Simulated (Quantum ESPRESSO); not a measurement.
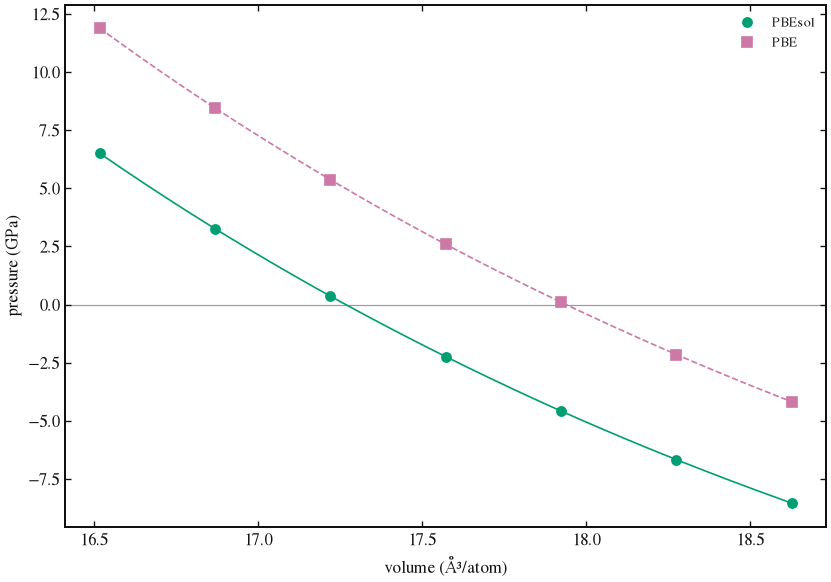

The plot gives the computed pressure against volume, with one curve for each functional, for ZrGeS (space group P4/nmm).

How it was computed, with Quantum ESPRESSO 7.5: plane-wave DFT, no spin polarisation; energies at scaled volumes of the given cell, shape and fractions fixed, counted from the fit's minimum, third-order Birch-Murnaghan fit. All runs: no spin polarisation.

```
       setting        value
        k mesh        7×7×4
   occupations  Fermi–Dirac
smearing width      0.05 eV
   wave cutoff     612.3 eV
density cutoff      4898 eV
```

Settings that differ: PBEsol: potentials GBRV-1.5-PBEsol; PBE: potentials GBRV-1.5-PBE.

### Order the curves by fitted equilibrium volume, smallest first.

PBEsol 17.276, PBE 17.948 Å³/atom.

### Order the curves by fitted bulk modulus, smallest first.

PBE 120.2, PBEsol 132.7 GPa.

Note: shape and atomic fractions are frozen while scaling, which makes layered, chain and framework solids too stiff.

Time and hardware: 16 timed runs behind this (inputs of 6 atoms) took 55 s to 7.3 min of wall time each (median 64 s), on 2 MPI ranks of Arm Neoverse V1. For example: PBE single point (7 runs), 55 to 66 s each; PBEsol equation of state, 7.3 min. Each time covers all that its run computed. The hosts were shared with other jobs.
